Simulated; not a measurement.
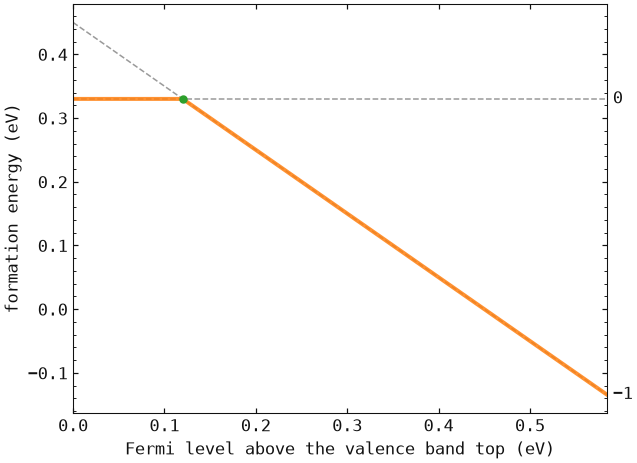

Method: charge states of a point defect in a periodic supercell, each relaxed, energies over the elements' standard states with the Fermi level at the host's valence band top, point-charge and potential alignment terms added, no band filling term, levels over that top; plane waves with PAW datasets; energies extrapolated to zero smearing. Level: PBE, allowed.

- host atoms in supercell: 54
- wave cutoff: 420 eV
- k mesh: 2×2×2
- occupations: Gaussian
- smearing width: 0.01 eV
- k shift: (0, 0, 0) (mesh steps)
- start displacement: 0.06 Å
- defect kind: substitution
- removed element: Cd
- added element: Na
- defect place: (0, 0, 0) (fraction of the host cell vector)
- host gap: 0.584 eV
- static dielectric xx yy zz: (12.6, 12.6, 12.6)

Cell as given: a = 4.680 Å, b = 4.680 Å, c = 4.680 Å, α = 60.00°, β = 60.00°, γ = 60.00°; 2 atoms.

**Figure.** Formation energy of each charge state against the Fermi level for substitution (removed Cd, added Na) in CdTe. The thick line follows the lowest charge state; the axis spans the host's computed gap.

The stable charge changes at 0.12 eV (0/−1) above the valence band top. Of the charges run, the lowest is 0 at the valence band top, −1 at mid-gap and −1 at the conduction band bottom, 0.58 eV higher. With the Fermi level at mid-gap the formation energy is 0.2 eV against the elements' standard states.

Keep in mind: a crossing between the sampled k points may be missed; charged cell in a neutralising background; coarse k mesh; fractional moment from partly filled bands; narrow smearing for a metal; random start near the defect, other minima possible; small supercell.

Wall time of the runs with 54 atoms in the input: PBE single point, 19 s; PBE relaxation (2 runs), 3.1 to 7.9 min each. They ran on 8 threads of AMD EPYC 9R45 (Zen 5). Launch command: `dft run input.yaml --threads 8 --pin off --max-ram 20480MiB --backend cpu --events-out ev --progress --plain --runs-dir out`. Each time covers all that its run computed. The machines were shared with other jobs. The program was a development build.
